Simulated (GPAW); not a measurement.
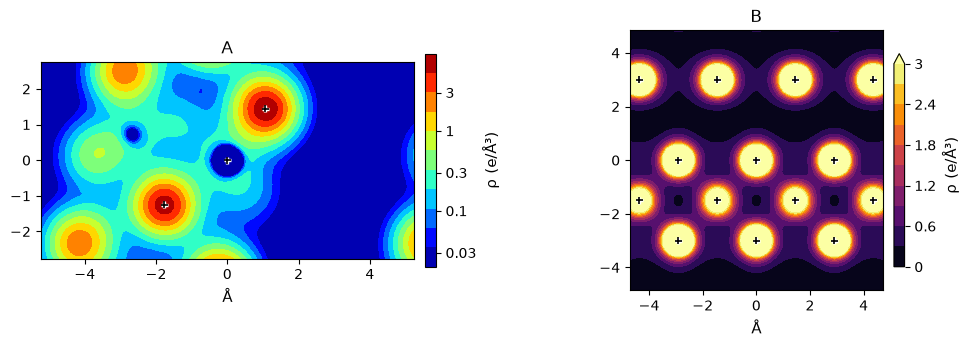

The valence pseudo-density of 2 systems, each on a plane through atoms (crosses mark nuclei in the plane).

Theory: Kohn-Sham DFT of a periodic cell, PBEsol, PAW data sets made by gpaw-setup for the functional (GPAW).

System 1: TaN, the (110) plane of the conventional cell. Space group P6/mmm.

System 2: Al$_{2}$O$_{3}$, the (111) plane of the conventional cell. Space group P-6m2; a cell that goes back to a database of computed crystals (as listed there, or changed since), not necessarily the ambient phase; computed pressure about −3 GPa in this cell.

```
CELL_PARAMETERS angstrom
2.88432 0.00000 0.00000
-1.44216 2.49790 0.00000
0.00000 0.00000 9.33675
ATOMIC_POSITIONS crystal
Al 0.00000 0.00000 0.85001
Al 0.00000 0.00000 0.14999
O 0.33333 0.66667 0.77768
O 0.66667 0.33333 0.00000
O 0.33333 0.66667 0.22232
```

Match each panel to its system.

Answer. Panel A is system 2, Al$_{2}$O$_{3}$: the plane holds Al and O. Al–O (1.80 Å): ρ is about 0.76 e/Å³ halfway. Panel B is system 1, TaN: the plane holds Ta and N. Ta–N (2.09 Å): ρ at the midpoint is about 0.74 e/Å³.

Cost: of two timed runs behind this (inputs of 5 to 6 atoms), the shorter took 23 s of wall time and the longer 87 s, on one thread of AMD EPYC 7R43 (Zen 3) or Arm Neoverse V1. Of these: PBEsol single point, 87 s. The hosts were shared with other jobs, which can slow a run.
